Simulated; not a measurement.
Given this structure:

```cif
data_structure
_symmetry_space_group_name_H-M 'P 1'
_symmetry_Int_Tables_number 1
_cell_length_a 3.8077
_cell_length_b 3.8077
_cell_length_c 3.8077
_cell_angle_alpha 90.000
_cell_angle_beta 90.000
_cell_angle_gamma 90.000
_cell_volume 55.20
loop_
_atom_site_label
_atom_site_type_symbol
_atom_site_fract_x
_atom_site_fract_y
_atom_site_fract_z
_atom_site_occupancy
In1 In 0.00000 0.00000 0.00000 1
Sb1 Sb 0.50000 0.50000 0.50000 1
```

### Work out the structure from the coordinates.

The structure is one of InSb. Space group Pm-3m (No. 221), lattice primitive cubic. Type of structure: caesium chloride (CsCl, B2) type. Cell content 1 In, 1 Sb; Z = 1. Each In atom has eight Sb in a cubic arrangement at 3.30 Å around it. Sb bonds to eight In in a cubic arrangement at 3.30 Å. The bonds build a three-dimensional framework.

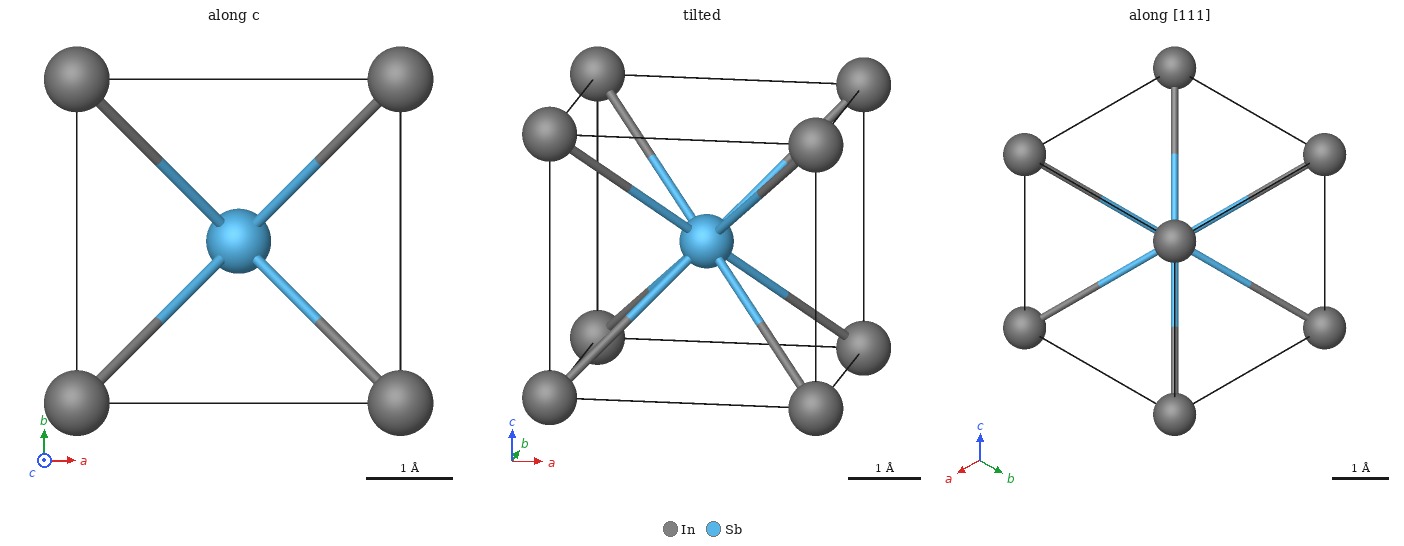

View along the c axis, slightly off an axis and along [111], drawn as a ball-and-stick model. The lines enclose the conventional unit cell; boundary atoms appear with their images.

Starting structure: a structure listed in the Materials Project. Earlier steps of the study may have refined or changed the cell and positions. It was the input of a calculation with the program.

At this level of theory the cell isn't at rest (stretched, at -4 GPa), so its distances can differ from those at equilibrium, the more so the softer the solid.

Cost: a run of the LDA single point behind this (2 atoms in its input) needed 2 s of wall time on one thread of Intel Xeon Platinum 8259CL (Skylake/Cascade Lake), with a peak memory of 0.37 GiB. Launch command: `dft run input.yaml --threads 1 --pin off --max-ram 2560MiB --backend cpu --events-out ev --progress --plain --runs-dir out`. The host was shared, and the program was a development build.
